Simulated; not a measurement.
Rh: several calculations on one system

**1. Scan**

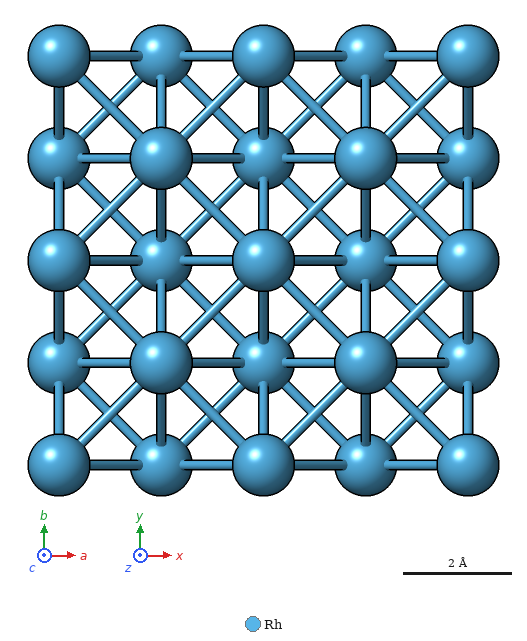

Crystalline Rh (Fm-3m): the cell is strained along y alone, with the atoms kept at their fractional coordinates. x, y and z are the Cartesian axes of the input. The picture shows the reference cell. A ball-and-stick model of the conventional cell (4 times the calculation's cell), repeated 2 × 2 × 2 with one cell outlined, seen along the c axis. Lengths and directions refer to the drawn axes.

All numbers below come from DFT r2SCAN, scalar-relativistic, plane waves, PAW. Settings: plane-wave cutoff 500 eV; k-point mesh 22 × 22 × 22; occupations gaussian; smearing width 0.15 eV; no spin polarisation. Energies (free energies at the smearing named) are counted from the cell as listed in its source, which wasn't relaxed.

```xyz
1
Lattice="0.0000 1.9016 1.9016 1.9016 0.0000 1.9016 1.9016 1.9016 0.0000" Properties=species:S:1:pos:R:3 pbc="T T T"
Rh    0.0000    0.0000    0.0000
```

Question: What energies does the calculation give (the strain: −0.0200, −0.0150, −0.0100, −0.0050, 0.0000, 0.0050, 0.0100, 0.0150, 0.0175, 0.0200)?

Answer:
| strain | energy change (meV/atom) |
| --- | --- |
| −0.0200 | 6.8 |
| −0.0150 | 3.6 |
| −0.0100 | 1.4 |
| −0.0050 | 0.2 |
| 0.0000 | 0.0 |
| 0.0050 | 0.7 |
| 0.0100 | 2.4 |
| 0.0150 | 4.9 |
| 0.0175 | 6.5 |
| 0.0200 | 8.3 |

The lowest computed point lies at the strain 0.00 (0.0 meV/atom). At the ends of the scan the energy is 6.8 meV/atom (−0.02) and 8.3 meV/atom (0.02). The unrelaxed reference is under a pressure of −0.6 GPa, which tilts the curve. The distortion takes the space group from Fm-3m to I4/mmm. At the strain −0.02 the cell of the drawing goes b 3.803 → 3.727 Å.

**2. Scan**

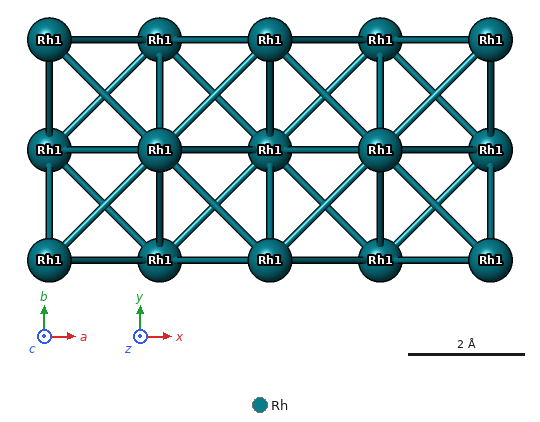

A scan of a crystal of Rh (Fm-3m): the cell is strained equally along x and y and separately along z, with the atoms kept at their fractional coordinates. x, y and z are the Cartesian axes of the input. The picture shows the reference cell. Style: ball-and-stick. Shown: the conventional cell (4 times the calculation's cell), repeated 2 × 1 × 2 with one cell outlined, along the c axis. Lengths and directions refer to the drawn axes.

Computed with an electronic-structure code, DFT r2SCAN, scalar-relativistic, plane waves, PAW. Set-up: plane-wave cutoff 500 eV; k-point mesh 22 × 22 × 22; occupations gaussian; smearing width 0.15 eV; no spin polarisation. Energies (free energies at the smearing named) are counted from the cell as listed in its source, which wasn't relaxed.

```xyz
1
Lattice="0.0000 1.9016 1.9016 1.9016 0.0000 1.9016 1.9016 1.9016 0.0000" Properties=species:S:1:pos:R:3 pbc="T T T"
Rh    0.0000    0.0000    0.0000
```

Question: Predict the energy profile on a grid with rows −0.050, −0.025, 0.000, 0.025, 0.050 and columns −0.050, −0.025, 0.000, 0.025, 0.050 (strain along x and y; strain along z).

Answer: Rows: strain along x and y; columns: strain along z; values in meV/atom.

|  | −0.050 | −0.025 | 0.000 | 0.025 | 0.050 |
| --- | --- | --- | --- | --- | --- |
| −0.050 | 325 | 223 | 158 | 123 | 114 |
| −0.025 | 139 | 71 | 35 | 26 | 40 |
| 0.000 | 50 | 11 | 0 | 13 | 45 |
| 0.025 | 38 | 24 | 34 | 65 | 113 |
| 0.050 | 86 | 94 | 121 | 167 | 227 |

In pairs of (strain along x and y; strain along z): the lowest computed point lies at (0.000, 0.000) (0 meV/atom), the highest at (−0.050, −0.050) (325 meV/atom). The valley is tilted: raising the in-plane strain is made harder by raising the strain along z. Over the ranges scanned the energy rises more along the first axis, the in-plane strain. The pressure runs from −28.3 GPa at (0.050, 0.050) to 62.9 GPa at (−0.050, −0.050).

As a map, interpolated between the computed points (dots):

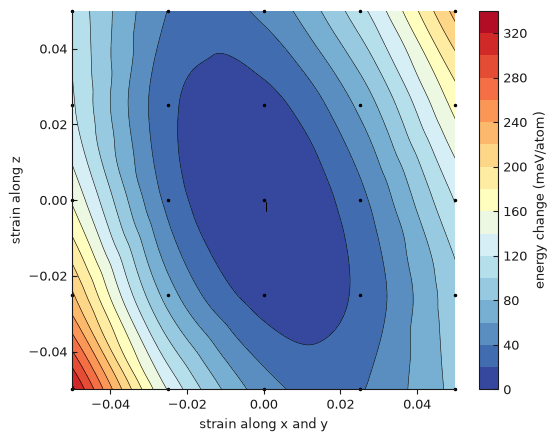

**3. Energy map**

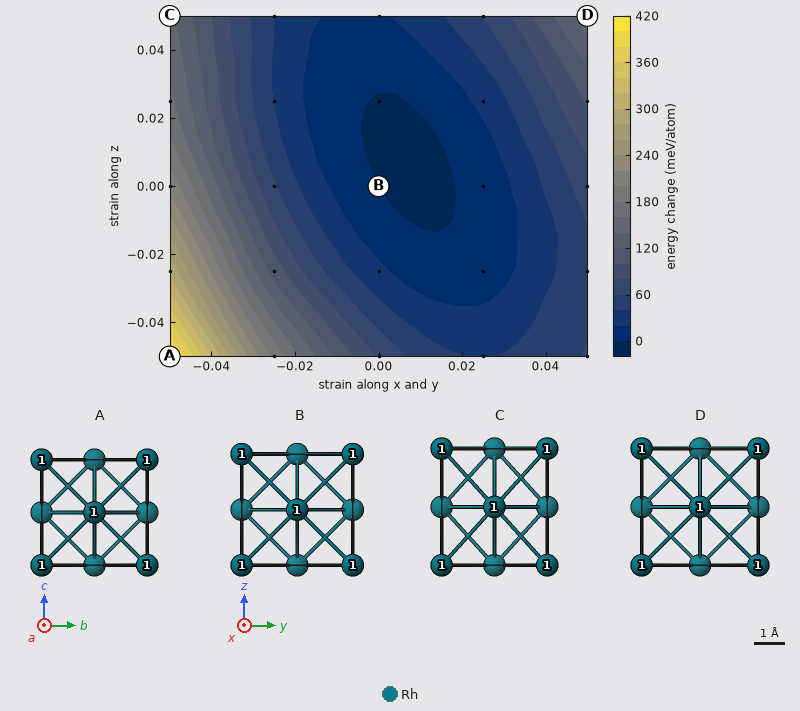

A scan of crystalline Rh (Fm-3m): the cell is strained equally along x and y and separately along z, with the atoms kept at their fractional coordinates. x, y and z are the Cartesian axes of the input. The map is interpolated between the computed points (dots). The lettered frames are marked on it. A ball-and-stick model of the conventional cell (4 times the calculation's cell), seen along the a axis. Lengths and directions refer to the drawn axes.

Level of theory: DFT PBE, scalar-relativistic, plane waves, PAW. Set-up: plane-wave cutoff 420 eV; k-point mesh 22 × 22 × 22; occupations cold; smearing width 0.02 eV; no spin polarisation. Energies (free energies at the smearing named) are counted from the cell as listed in its source, which wasn't relaxed.

Q: Describe the energy landscape.

A: In pairs of (strain along x and y; strain along z): the lowest computed point lies at (0.000, 0.025) (−1 meV/atom), the highest at (−0.050, −0.050) (409 meV/atom). The valley is tilted: raising the in-plane strain is made harder by raising the strain along z. Over the ranges scanned the energy rises more along the first axis, the in-plane strain. The pressure runs from −23.3 GPa at (0.050, 0.050) to 70.3 GPa at (−0.050, −0.050). The frames lie at A (−0.050, −0.050): 409 meV/atom, B (0.000, 0.000): 0 meV/atom, C (−0.050, 0.050): 144 meV/atom, D (0.050, 0.050): 151 meV/atom.

The computed points:

Rows: strain along x and y; columns: strain along z; values in meV/atom.

```csv
,−0.050,−0.025,0.000,0.025,0.050
−0.050,409,293,213,165,144
−0.025,194,112,62,39,40
0.000,78,25,0,−1,18
0.025,39,11,7,25,60
0.050,61,55,69,102,151
```

Wall-clock times, where recorded: PBE single point (25 runs), 3 to 9.8 s each; r2SCAN single point (34 runs), 6.4 to 27 s each. They ran on one thread of Arm Neoverse V1. Launch command: `dft run input.yaml --threads 1 --pin off --max-ram 2560MiB --backend cpu --events-out ev --progress --plain --runs-dir out`. This isn't a like-for-like benchmark. The hosts were shared, and the program was a development build.
